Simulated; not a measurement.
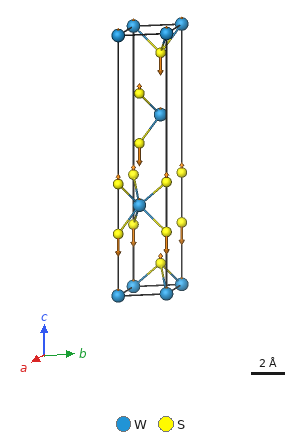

One vibrational mode of a crystal of WS₂ relaxed at 18 GPa at the zone centre. Displacements are drawn as orange arrows; their common scale and sign are arbitrary. Style: ball-and-stick. Shown: the conventional cell (3 times the calculation's cell), slightly off an axis. Lengths and directions refer to the drawn axes.

These are results of an electronic-structure code, DFT PBEsol, scalar-relativistic, plane waves, PAW, not measurements. Set-up: plane-wave cutoff 420 eV; k-point mesh 12 × 12 × 12; occupations gaussian; smearing width 0.01 eV; target pressure 18 GPa; no spin polarisation.

Frequencies are those without the non-analytic (LO–TO) term.

Question: Describe the mode and give its frequency.

Answer: This is the A₁ mode at 469 cm⁻¹, the highest optical level, infrared- and Raman-active by symmetry. All motion is along c; the kinetic energy is shared as S 93 %, W 7 %.

Limits of the set-up: without a dispersion correction the spacing of layers or molecules that only dispersion holds together is unreliable.

Timing: the PBEsol phonon run behind this needed 3.2 min of wall time on one thread of Intel Xeon 6975P-C (Granite Rapids), with a peak memory of 1.4 GiB. Command: `dft run input.yaml --threads 1 --pin off --max-ram 3072MiB --backend cpu --events-out ev --progress --plain --runs-dir out`. The host was shared with other jobs. The program was a development build.
